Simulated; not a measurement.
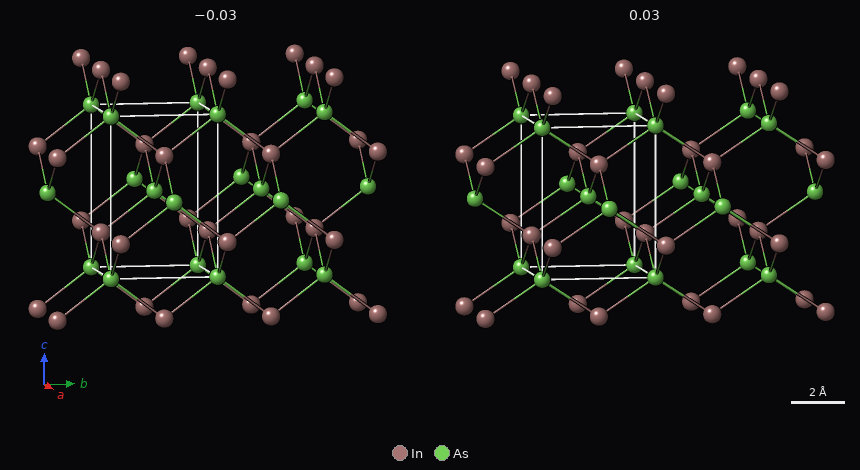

Crystalline InAs (set up in F-43m), under biaxial strain in the a–b plane (c relaxed, atoms fixed by symmetry), with energies (extrapolated to zero smearing) counted from the relaxed crystal, which is the row at zero; the cubic crystal is set up in a tetragonal cell with a = a(cubic)/√2 and c = a(cubic). The picture shows the first and the last member. The picture is a ball-and-stick view of the cell of the calculation, repeated 1 × 2 × 1 with one cell outlined, seen slightly off an axis.

Computed with an electronic-structure code: DFT PBEsol, scalar-relativistic, plane waves, PAW. Settings: plane-wave cutoff 420 eV; k-point mesh 12 × 12 × 10; occupations gaussian; smearing width 0.1 eV; no spin polarisation; force threshold 0.008 eV/Å.

```json
{"strain": "−0.03", "energy (meV/atom)": "12.44", "a (Å)": "4.175", "c (Å)": "6.287"}
{"strain": "−0.02", "energy (meV/atom)": "5.40", "a (Å)": "4.218", "c (Å)": "6.221"}
{"strain": "−0.01", "energy (meV/atom)": "1.32", "a (Å)": "4.261", "c (Å)": "6.154"}
{"strain": "0.0", "energy (meV/atom)": "0.00", "a (Å)": "4.304", "c (Å)": "6.087"}
{"strain": "0.01", "energy (meV/atom)": "?", "a (Å)": "?", "c (Å)": "?"}
{"strain": "0.02", "energy (meV/atom)": "4.92", "a (Å)": "4.390", "c (Å)": "5.948"}
{"strain": "0.03", "energy (meV/atom)": "10.83", "a (Å)": "4.433", "c (Å)": "5.876"}
```

Q: Fill in the missing row.

A: A parabola through three neighbouring rows (0.0, 0.02, 0.03) gives, with Lagrange weights, (0.3333)(0.00) + (1.0000)(4.92) + (−0.3333)(10.83) = 1.31 meV/atom. The calculation gives 1.26 meV/atom (a = 4.347 Å, c = 6.018 Å). The estimate is 0.05 meV/atom too high. From the first member to the last: As–In 2.613 → 2.659 Å.

The whole series:

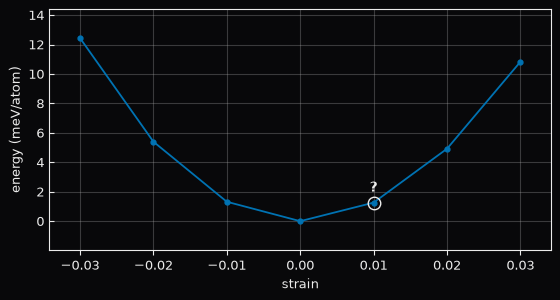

Wall times with 4 atoms in the input, where recorded: PBEsol single point, 74 s on one thread of Intel Xeon Platinum 8259CL (Skylake/Cascade Lake); PBEsol cell relaxation (6 runs), 2.4 to 2.7 min each on one thread of Intel Xeon Platinum 8488C (Sapphire Rapids). Launch command: `dft run input.yaml --threads 1 --pin off --max-ram 2560MiB --backend cpu --events-out ev --progress --plain --runs-dir out`. This isn't a like-for-like benchmark. The hosts were shared, and the program was a development build.
